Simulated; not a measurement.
Mo$_{8}$Se$_{17}$ (cell charge −1, with a compensating background) (cell with a defect)

The calculation's input:

```
crystal:
  lattice:
    - [3.2766234946, -5.6752783697, 0.0]
    - [-6.553246989, -1.0e-10, 0.0]
    - [0.0, 0.0, -12.7397442407]
  atoms:
    - { symbol: Mo, position: [0.4901075994, 0.2466639888, 0.7296384612] }
    - { symbol: Mo, position: [0.993068428, 0.2548978758, 0.7250726236] }
    - { symbol: Mo, position: [0.4765545613, 0.7399147542, 0.7216288425] }
    - { symbol: Mo, position: [0.9930889168, 0.7414077155, 0.7250728276] }
    - { symbol: Mo, position: [0.0115552372, 0.2640843241, 0.2734811583] }
    - { symbol: Mo, position: [0.5281263401, 0.2656326487, 0.2769224014] }
    - { symbol: Mo, position: [0.011576631, 0.7506217484, 0.2734894137] }
    - { symbol: Mo, position: [0.5145009595, 0.7588193335, 0.2689292159] }
    - { symbol: Se, position: [0.3234109418, 0.4079089136, 0.596255614] }
    - { symbol: Se, position: [0.8203634445, 0.4117978001, 0.5968645812] }
    - { symbol: Se, position: [0.3234043644, 0.9187630901, 0.596250436] }
    - { symbol: Se, position: [0.8246554564, 0.9139402784, 0.5982108528] }
    - { symbol: Se, position: [0.1958386141, 0.1036271122, 0.1610881727], spin: 0.143 }
    - { symbol: Se, position: [0.6834553166, 0.0978914932, 0.1376989152], spin: 0.143 }
    - { symbol: Se, position: [0.1793029907, 0.5912082781, 0.1373451947] }
    - { symbol: Se, position: [0.6882024743, 0.5918504141, 0.1391398027], spin: 0.143 }
    - { symbol: Se, position: [0.324329917, 0.4200404727, 0.8579593037], spin: 0.143 }
    - { symbol: Se, position: [0.8253146293, 0.4142817405, 0.8612261394] }
    - { symbol: Se, position: [0.3225048082, 0.9063358666, 0.8576110188], spin: 0.143 }
    - { symbol: Se, position: [0.8145964668, 0.9129034754, 0.8395632703], spin: 0.143 }
    - { symbol: Se, position: [0.1800519076, 0.0916130803, 0.4003490088] }
    - { symbol: Se, position: [0.6812444723, 0.0867549337, 0.4023042053] }
    - { symbol: Se, position: [0.184233648, 0.5936758502, 0.4017013731] }
    - { symbol: Se, position: [0.6812443799, 0.5976202259, 0.4023079963] }
    - { symbol: Se, position: [0.0045759067, 0.0073686155, -0.0034600915], spin: 0.143 }
  host:
    lattice:
      - [3.2766234945, 0.0, 0.0]
      - [-1.6383117473, 2.8376391849, 0.0]
      - [0.0, 0.0, 12.7397442407]
    atoms:
      - { symbol: Mo, position: [0.6666666667, 0.3333333333, 0.2500307225] }
      - { symbol: Mo, position: [0.3333333333, 0.6666666667, 0.7499692775] }
      - { symbol: Se, position: [0.3333333333, 0.6666666667, 0.3814335711] }
      - { symbol: Se, position: [0.6666666667, 0.3333333333, 0.8813700165] }
      - { symbol: Se, position: [0.3333333333, 0.6666666667, 0.1186299835] }
      - { symbol: Se, position: [0.6666666667, 0.3333333333, 0.6185664289] }
total_charge: -1
basis:
  ecutwfc: 420
  xc_grid: 2
kpoints:
  mp_grid: { grid: [3, 3, 2], shift: [0.0, 0.0, 0.5] }
hamiltonian:
  xc: pbe
  dispersion: d3bj
scf:
  occupations: { method: gaussian, width: 0.01 }
output:
  forces: true
  stress: false
  eigenvalues: true
  populations: true
  charged_corrections:
    defect_position: [0.0, 0.0, 0.0]
    epsilon: [[17.5996, 0.0, 0.0], [0.0, 17.5996, 0.0], [0.0, 0.0, 8.9922]]
  write_density: true
  write_potential: true
  elf: true
  volumetric_format: npy
magnetization:
  spin_polarized: true
relax:
  adjacent_minimum: "off"
  f_tol: 0.025
  max_steps: 45
```

Run with:

```sh
dft run input.yaml --threads 4 --pin off --max-ram 10240MiB --backend cpu --events-out ev --progress --plain --runs-dir out
```

The fields are those of the run's last geometry, not of the input's.

The program warned that a starting moment wasn't kept; spin-polarised, but the moments vanished.

Level of theory: DFT PBE+D3(BJ), scalar-relativistic, plane waves, PAW.

Core electrons are frozen (PAW), and the valence fields are smoothed inside the atomic spheres.

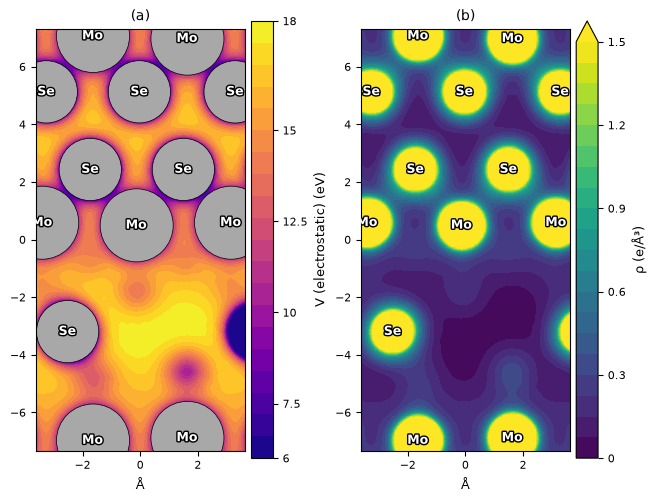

Figure 1. (a) electrostatic potential energy of an electron; (b) valence charge density (pseudo) on the (011) plane of the calculation cell. Grey discs cover the atomic cores in the potential map.

Question: What does the map show?

Answer: The section cuts through Mo and Se sites.
Mo–Se (2.49 Å): ρ is about 0.56 e/Å³ halfway.
Mo–Se (2.52 Å): the density is about 0.53 e/Å³ at the midpoint.
Between the atoms the lowest density in this plane is 0.02 e/Å³.
Outside the cores the potential energy rises away from the atoms and is highest about 2.0 Å from the nearest atoms; its zero is arbitrary.

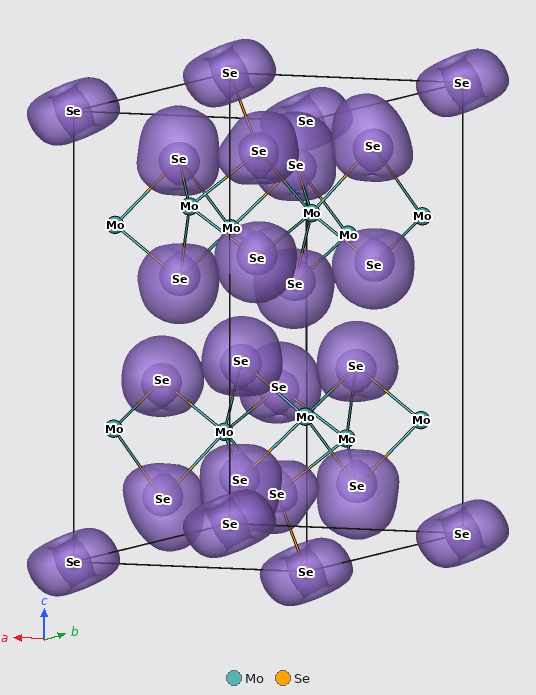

Figure 2. Isosurface of the electron localisation function at 0.65 (purple), seen at an oblique angle. Only the valence region is drawn (cores and ρ < 0.01 e/Å³ removed). Sticks mark near contacts.

Question: Describe the localisation domains.

Answer: The ELF exceeds this value in 17 regions wrapped around Se (the valence shell of each), counted in one cell of 25 atoms. Regions shared between cells count once.


Se–Se (2.32 Å): the ELF is about 0.60 at the midpoint. Mo–Se (2.42 Å): the ELF is about 0.45 at the midpoint.

Question: Does the calculation give a band gap?

Answer: It has no gap at the Fermi level in this calculation.

Timing: the PBE+D3(BJ) relaxation behind this (25 atoms in its input) took 7.7 min on 4 threads of virtual AMD Turin (Zen 5), with a peak memory of 3.2 GiB. The machine was shared with other jobs. The program was a development build.
